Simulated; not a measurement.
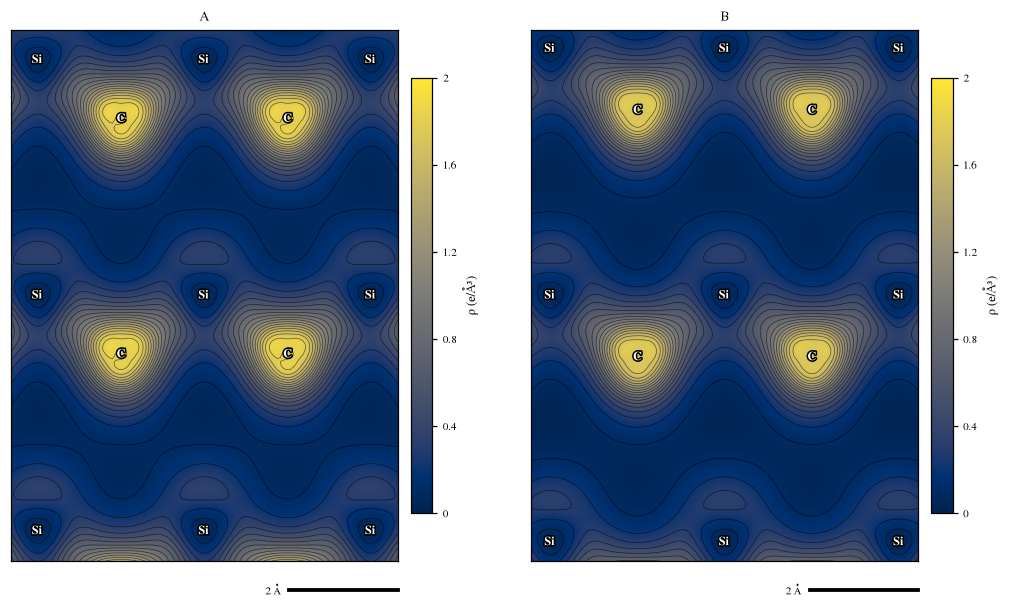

SiC. The valence electron density of two cells that differ in size, on the (011̄) plane of each (indices in the axes of the calculation cell), at one length scale and on one colour scale; one has 10.2 and the other 11.8 Å³ an atom.

Method: DFT PBE, scalar-relativistic, plane waves, PAW.

The density is the valence pseudo-density of a PAW calculation; it isn't the true density close to the nuclei.

### Which panel shows the smaller cell, and what does the compression change?

Panel A is the smaller cell, by 13 % in volume. From the larger cell to the smaller, the shortest Si–C contact goes from 1.97 to 1.88 Å, and the density at its midpoint from 0.79 to 0.89 e/Å³; the pressure goes from −19 to 5 GPa; the Kohn–Sham gap goes from 1.5 eV to 1.4 eV.

Cost: of two timed runs behind this (PBE single point; inputs of 2 atoms), the shorter took 1.1 s of wall time and the longer 1.3 s, on one thread of Intel Xeon 6975P-C (Granite Rapids). The hosts were shared, so the times are rough. The program was a development build.
